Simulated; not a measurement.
# Li₂Se: what the fields show

```xyz
12
Lattice="6.0050 0.0000 0.0000 0.0000 6.0050 0.0000 0.0000 0.0000 6.0050" Properties=species:S:1:pos:R:3 pbc="T T T"
Li    1.5012    1.5012    1.5012
Li    4.5038    4.5038    1.5012
Li    4.5038    1.5012    4.5038
Li    1.5012    4.5038    4.5038
Li    4.5038    1.5012    1.5012
Li    1.5012    4.5038    1.5012
Li    1.5012    1.5012    4.5038
Li    4.5038    4.5038    4.5038
Se    0.0000    0.0000    0.0000
Se    3.0025    3.0025    0.0000
Se    3.0025    0.0000    3.0025
Se    0.0000    3.0025    3.0025
```

Space group Fm-3m.

The calculation used an electronic-structure code, DFT PBE, scalar-relativistic, plane waves, PAW.

In a PAW calculation such maps are meaningful between the atoms, not at the nuclei.

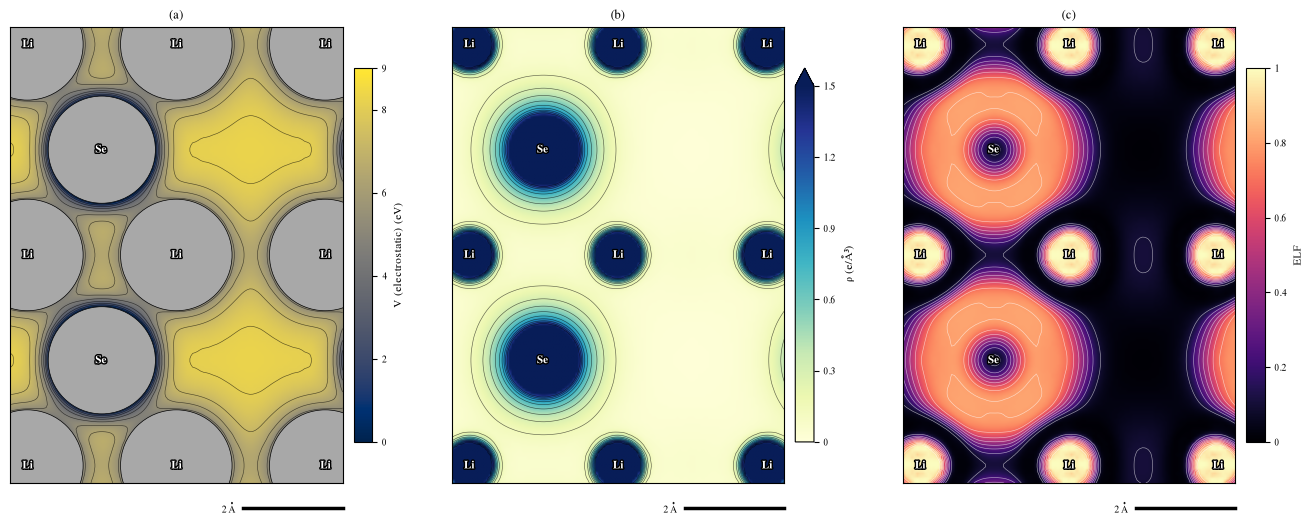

Figure 1. (a) electrostatic potential energy of an electron; (b) valence electron density; (c) electron localisation function on the (101) plane of the conventional cell. Grey discs cover the atomic cores in the potential map.

> Describe what can be read from this map.

The section cuts through Li and Se sites. Li–Se (2.60 Å): ρ is about 0.26 e/Å³ halfway; the ELF is about 0.80 at the midpoint; a largely ionic contact. Between the atoms the lowest density in this plane is 0.01 e/Å³. The features right at Li lie inside the PAW spheres, where the map follows smoothed inner orbitals and isn't to be read closely. Outside the cores the potential energy rises away from the atoms and is highest about 2.6 Å from the nearest atoms; its zero is arbitrary.

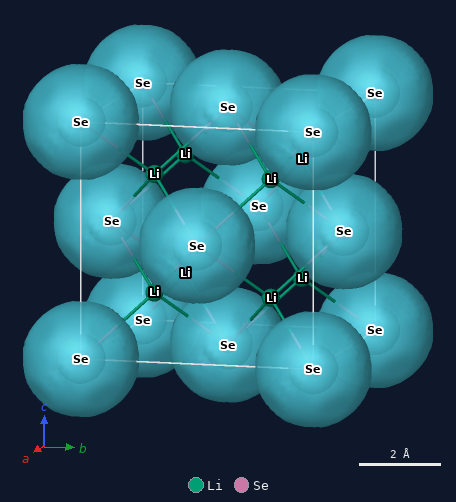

Figure 2. Isosurface of the electron localisation function at 0.7 (cyan), seen slightly off an axis. Core shells and regions of very low density are left out. Sticks mark near contacts.

> Identify the bonds, lone pairs and shells in this picture.

The ELF exceeds this value in four regions wrapped around Se (the valence shell of each), counted in one cell of 12 atoms. Any copies at cell faces, edges or corners count once.

> Does the calculation give a band gap?

It is gapped, with a Kohn–Sham gap of 3.0 eV on the k-point mesh (the band edges may lie off the mesh, which would make the gap smaller).

Timing: a run of the PBE single point behind this (3 atoms in its input) needed 1.9 s (wall time) on one thread of Arm Neoverse V1, with a peak memory of 0.31 GiB. Command: `dft run input.yaml --threads 1 --pin off --max-ram 2560MiB --backend cpu --events-out ev --progress --plain --runs-dir out`. The host was shared with other jobs. The program was a development build.
